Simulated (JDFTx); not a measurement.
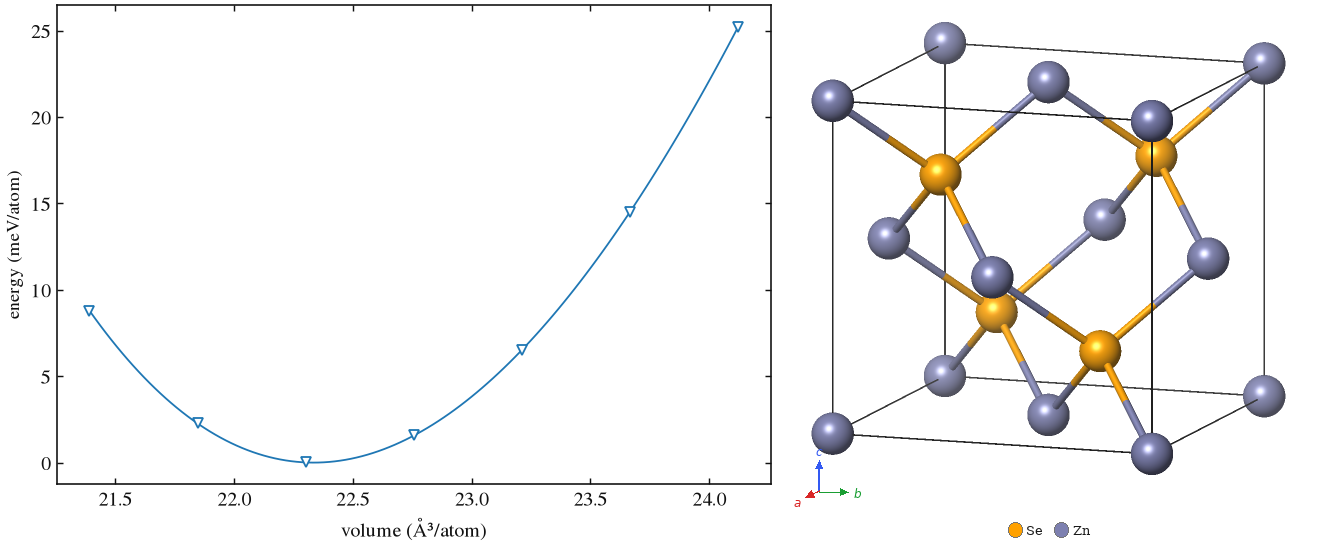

The figure shows the energy against volume for ZnSe, space group F-43m (No. 216). The conventional cell is drawn beside the plot.

Starting cell:
```
Se Zn
1.0
     0.00000    2.83380    2.83380
     2.83380    0.00000    2.83380
     2.83380    2.83380    0.00000
Se Zn
1 1
Direct
  0.75000 0.75000 0.75000
  0.00000 0.00000 0.00000
```

Method: plane-wave DFT, no spin polarisation; energies at scaled volumes of the given cell, shape and fractions fixed, counted from the fit's minimum, third-order Birch-Murnaghan fit (JDFTx 1.7.0 (patched build)). Level: PBEsol.

```
       setting                                value
        k mesh                                8×8×8
   occupations                          Fermi–Dirac
smearing width                              0.05 eV
    potentials  PseudoDojo SR PBEsol 0.4.1 standard
   wave cutoff                              1170 eV
density cutoff                              9361 eV
```

This calculation gives: equilibrium volume 22.34 Å³/atom and bulk modulus 65.2 GPa.

Now Zn is replaced by Hg on all its sites, which gives HgSe in the same structure. What happens?

The equilibrium volume rises from 22.34 to 28.80 Å³/atom (+29 %) and the bulk modulus falls from 65.2 to 51.7 GPa (−21 %).

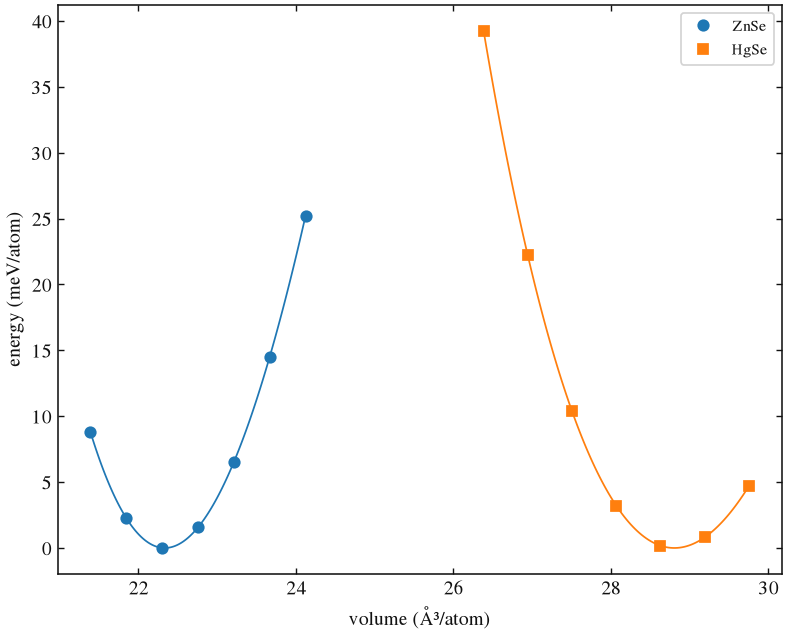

The two results together.

For HgSe, limits of the calculation: spin-orbit coupling left out, heavy elements.

V0 and the bulk modulus come from third-order Birch–Murnaghan fits.
